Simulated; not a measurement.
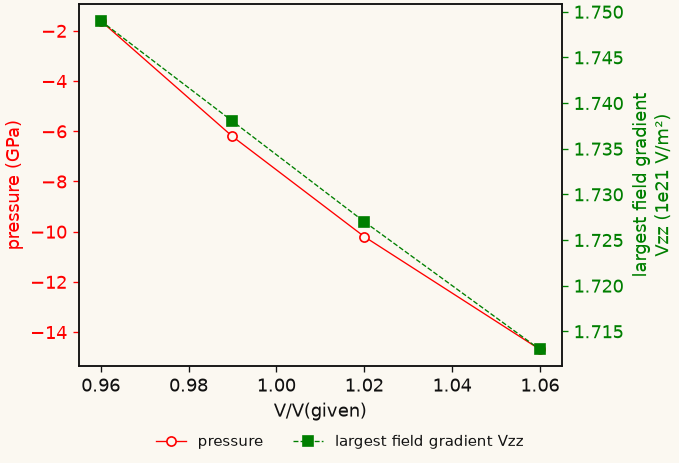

How it was computed, with an electronic-structure code: periodic Kohn-Sham DFT of a crystal at fixed atoms, scaled to the stated factor times the given cell; pressure positive in compression. Level: LDA.

method frozen-core PAW; relativity scalar; k mesh 15×15×12; occupations Fermi–Dirac; smearing width 0.05 eV; wave cutoff 420 eV; PAW set soft_2.

Cell as given: a = 3.085 Å, b = 3.085 Å, c = 3.523 Å, α = 90.00°, β = 90.00°, γ = 120.00°; 3 atoms.

Figure. Pressure and largest field gradient Vzz against V/V(given) for MgB₂, space group P6/mmm (No. 191).

V(given) is 9.68 Å³/atom.

The pressure falls from −1.6 GPa at V/V(given) 0.96 to −14.7 GPa at 1.06. The largest field gradient Vzz falls from 1.749 1e21 V/m² at V/V(given) 0.96 to 1.713 1e21 V/m² at 1.06.

Note: PAW files made with PBE; no gap: field gradients move with the k mesh; the volumes run don't bracket the minimum of the energy, so any equilibrium value is extrapolated; the atomic fractions, and in a volume scan the shape, are frozen while scaling, which makes layered, chain and framework solids too stiff.

Time and hardware: 4 timed runs behind this (inputs of 3 atoms) took 3.8 to 4.8 s of wall time each, on one thread of Arm Neoverse V2. Launch command: `dft run input.yaml --threads 1 --pin off --max-ram 4096MiB --backend cpu --events-out ev --progress --plain --runs-dir out`. The hosts were shared with other jobs. The program was a development build.
